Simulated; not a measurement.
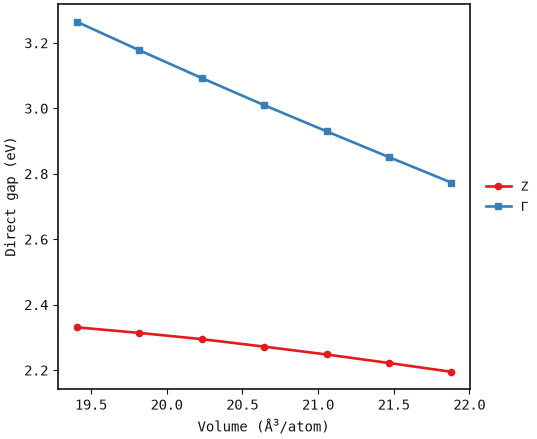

Direct gap at each named k point.

System: BiOBr, space group P4/nmm, 6 atoms in the cell. The cell is scaled at fixed shape and fractional positions. At 20.64 Å³/atom, a = 3.916 Å, c = 8.077 Å (tetragonal axes). Computed with an electronic-structure code: PBEsol, all-electron LAPW, no spin polarisation, no spin-orbit coupling, 7×7×4 k mesh, Fermi-Dirac smearing of 0.05 eV.

Question: How does each gap move from 19.40 Å³/atom to 21.88 Å³/atom?

Answer: Z falls by 0.13 eV and Γ falls by 0.49 eV.

Question: What are the deformation potentials dE/d ln V?

Answer: Straight lines against ln V have slopes of −1.1 eV at Z and −4.1 eV at Γ.

The values:
```csv
volume,Z (eV),Γ (eV),pressure (GPa)
19.40 Å³/atom,2.33,3.26,6.4
19.82 Å³/atom,2.31,3.18,4.0
20.23 Å³/atom,2.29,3.09,1.9
20.64 Å³/atom,2.27,3.01,0.0
21.06 Å³/atom,2.25,2.93,−1.7
21.47 Å³/atom,2.22,2.85,−3.2
21.88 Å³/atom,2.20,2.77,−4.6
```

The smallest gap over all k points computed is 2.09, 2.09, 2.09, 2.08, 2.08, 2.06 and 2.05 eV in turn; it lies up to 0.25 eV under the lowest value plotted. Spin-orbit coupling is left out, which matters for Bi and Br. A mesh with an odd division misses points of the zone boundary, where a smaller gap can lie.

Time and hardware: 7 timed runs behind this (PBEsol single point; inputs of 6 atoms) took 33 to 36 s of wall time each (median 34 s), on 4 threads of Arm Neoverse V1. Launch command: `dft run input.yaml --threads 4 --pin off --max-ram 12288MiB --backend cpu --events-out ev --progress --plain --runs-dir out`. The hosts were shared, and the program was a development build.
